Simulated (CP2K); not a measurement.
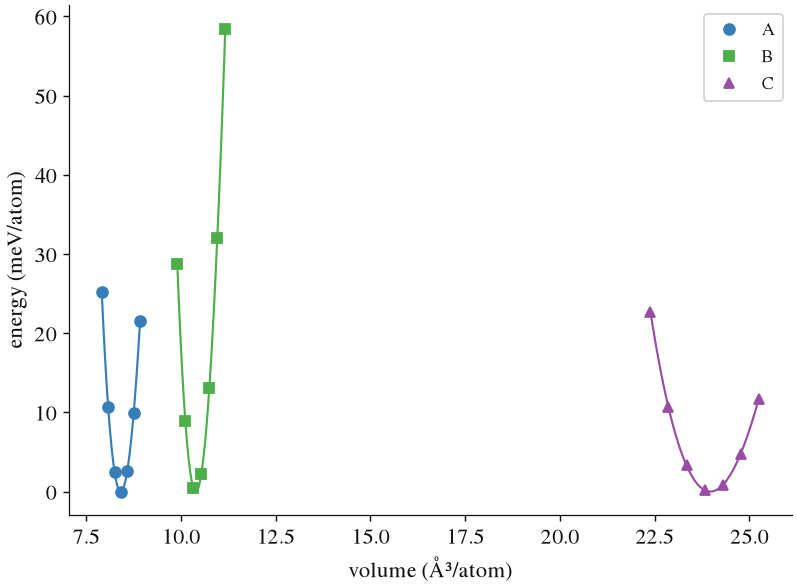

The picture above shows the energy against volume, with one curve for each compound, for AlN, InAs and WC (all in space group Fm-3m (No. 225)). The labels are replaced by letters.

Computed with CP2K 2026.2: DFT in Gaussian orbitals with a plane-wave density, no spin polarisation; energies at scaled volumes of the given cell, shape and fractions fixed, counted from the fit's minimum, third-order Birch-Murnaghan fit. Level: PBE.

- occupations: Fermi–Dirac
- smearing width: 0.05 eV
- potentials: GTH PBE with UZH TZVP basis
- density cutoff: 6123 eV

**Which letter stands for which compound?**

A: AlN; B: WC; C: InAs.

Run times: 3 timed runs behind this (PBE equation of state) took 6.7 to 14 min of wall time each, on one thread of Arm Neoverse V2 or Intel Xeon 6975P-C (Granite Rapids). Shared hosts.
